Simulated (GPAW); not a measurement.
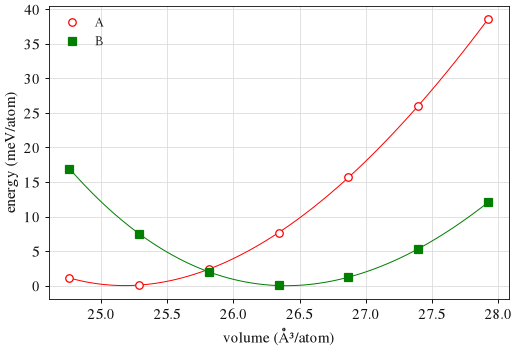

The figure compares two calculations of the energy against volume, each curve from its own zero. The first is for Mg₃Sb₂, space group P-3m1 (No. 164).

The cell holds 5 atoms.

How it was computed, with GPAW 26.7.0: PAW DFT in plane waves, on a grid or in atomic orbitals, no spin polarisation; energies at scaled volumes of the given cell, shape and fractions fixed, counted from the fit's minimum, third-order Birch-Murnaghan fit. Level: LDA.

k mesh 5×5×3; occupations Fermi–Dirac; smearing width 0.05 eV; potentials GPAW PAW data sets (gpaw data 1.2.1); wave cutoff 800 eV; program settings basis pw.

In the second, the level changes from LDA to r2SCAN.

### Which of A and B is the second calculation, and what did the change do?

B. The equilibrium volume rises from 25.18 to 26.40 Å³/atom (+4.8 %) and the bulk modulus falls from 49.5 to 48.1 GPa (−2.8 %).

For LDA, limits of the calculation: the atomic fractions, and in a volume scan the shape, are frozen while scaling, which makes layered, chain and framework solids too stiff.

For r2SCAN, limits of the calculation: the fit and the printed pressures may not fully agree, or the minimum may lie near the end of the range; the atomic fractions, and in a volume scan the shape, are frozen while scaling, which makes layered, chain and framework solids too stiff.

V0 and the bulk modulus come from third-order Birch–Murnaghan fits.

Wall time of the runs with 5 atoms in the input: LDA equation of state, 2 min on 4 MPI ranks of Arm Neoverse V2; r2SCAN equation of state, 3.4 min on 4 MPI ranks of Intel Xeon 6975P-C (Granite Rapids). The times give a sense of scale, and aren't a controlled comparison. The hosts were shared with other jobs, which can slow a run.
